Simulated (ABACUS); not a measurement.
**CaC₂: 7 runs along one coordinate**

System: CaC₂ (3 atoms in the cell).
Method: Kohn-Sham DFT of a periodic cell, PBE, PseudoDojo NC SR 0.4.1 PBE standard, no spin polarisation (ABACUS 3.10.1).

The 7 runs differ only in the geometry, by an even scaling of the cell at fixed fractional positions. The structure derives from a Materials Project entry.

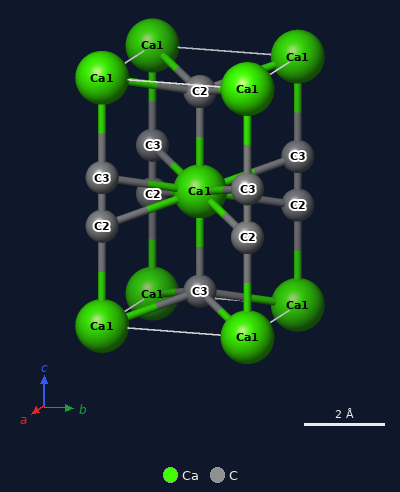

Figure 1. The structure of run 4 (ball-and-stick view of the cell 2 times as large as that of the calculation, set on its symmetry axes, seen slightly off an axis; atoms are numbered from 1 in the order of the input).

### Input file of run 4
```
INPUT_PARAMETERS
suffix              CaC2
calculation         scf
basis_type          pw
pseudo_dir          ./
symmetry            1
dft_functional      pbe
ecutwfc             82
pseudo_rcut         10
nspin               1
nbands              13
ks_solver           dav
smearing_method     fd
smearing_sigma      0.00367493
scf_thr             1e-08
scf_nmax            100
mixing_type         broyden
mixing_beta         0.7
cal_force           1
cal_stress          1
kpar                4
```

### File STRU of run 4
```
ATOMIC_SPECIES
Ca 40.0780 Ca.upf
C 12.0110 C.upf

LATTICE_CONSTANT
1.8897261246

LATTICE_VECTORS
-1.9342985994 1.9342985994 3.2021112425
1.9342985994 -1.9342985994 3.2021112425
1.9342985994 1.9342985994 -3.2021112425

ATOMIC_POSITIONS
Direct

Ca
0.0
1
0.0000000000 0.0000000000 0.0000000000 1 1 1

C
0.0
2
0.4021072800 0.4021072800 0.0000000000 1 1 1
0.5978927200 0.5978927200 0.0000000000 1 1 1
```

### File KPT of run 4
```
K_POINTS
0
Gamma
10 10 10 0 0 0
```

Command:
```bash
OMP_NUM_THREADS=1 mpirun -np 4 abacus > log
```

Run 3 differs from it as follows:
```diff
--1.9342985994 1.9342985994 3.2021112425
-1.9342985994 -1.9342985994 3.2021112425
-1.9342985994 1.9342985994 -3.2021112425
+-1.9213163384 1.9213163384 3.1806199155
+1.9213163384 -1.9213163384 3.1806199155
+1.9213163384 1.9213163384 -3.1806199155
```

### Results, with one run withheld

```csv
run,volume per atom (Å³),"free energy per atom, from the lowest run given (meV)",pressure (GPa),gap on the mesh (eV)
1,15.016,24.59,7.57,1.21
2,15.335,11.87,5.12,1.26
3,15.655,?,?,?
4,15.974,0.00,0.86,1.34
5,16.294,0.03,−0.97,1.38
6,16.613,3.57,−2.65,1.41
7,16.933,10.29,−4.17,1.45
```

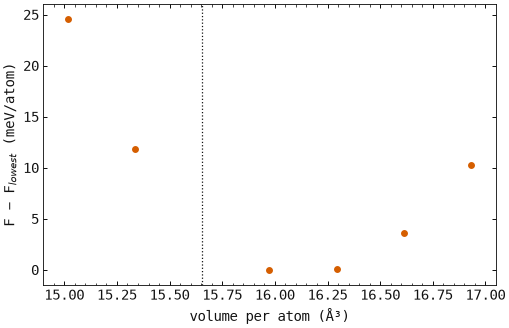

Figure 2. Free energy per atom of the runs given; the dotted line marks run 3.

Estimate the energy of run 3 from the others.

A cubic polynomial in V^(−2/3) (the Birch–Murnaghan form), fitted to the 6 runs given, misses them by at most 0.01 meV per atom. With x = V^(−2/3) − 0.15747 Å⁻², it reads F = −0.1546 + 705.3 x + 4.2867e+05 x² − 1.6472e+05 x³ (meV per atom). At run 3 it gives 3.80 meV per atom, and the run itself gives 3.82. The slope of the fit gives a pressure −dF/dV of 2.94 GPa there, and the run prints 2.89 GPa. The two needn't agree exactly: the fit is approximate, and the printed stress carries an error of its own. The fit has its minimum at 16.129 Å³ per atom, where V d²F/dV² gives 93 GPa. Cell shape and fractional positions are held, so this is the stiffness under even scaling; the relaxed bulk modulus wasn't computed. The gap on the mesh goes, without turning, from 1.21 eV in run 1 to 1.45 eV in run 7; run 3 has 1.30 eV. These are gaps of this functional on this mesh, which can miss the band edges; they aren't the measured gap.

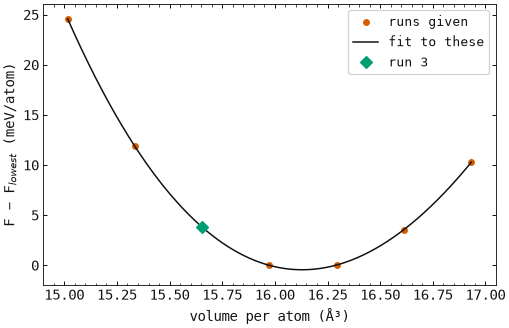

Figure 3. The fit and the withheld run.

### Some lines of the output (run 3)
```
[...]
                          Volume (Bohr^3) = 316.932
                             Volume (A^3) = 46.9644
 E_Fermi        0.3053834449         4.1549549252
 E_Fermi        0.4502839313         6.1264271831
 E_Fermi        0.4231783364         5.7576366447
 E_Fermi        0.4303111713         5.8546838427
 E_Fermi        0.4307456727         5.8605955379
 E_Fermi        0.4309424943         5.8632734332
 E_KS(sigma->0) -101.5170788380      -1381.2107165126
 E_Fermi        0.4309558169         5.8634546960
 final etot is -1381.2107165 eV
 EFERMI = 5.863454696 eV
 TOTAL-PRESSURE: 28.885314 KBAR
 !FINAL_ETOT_IS -1381.2107165292516129 eV
```

Time and hardware: 7 timed runs behind this (PBE equation of state; inputs of 3 atoms) took 21 to 22 s of wall time each (median 21 s), on 4 MPI ranks of Intel Xeon Platinum 8488C (Sapphire Rapids). The hosts were shared with other jobs, which can slow a run.
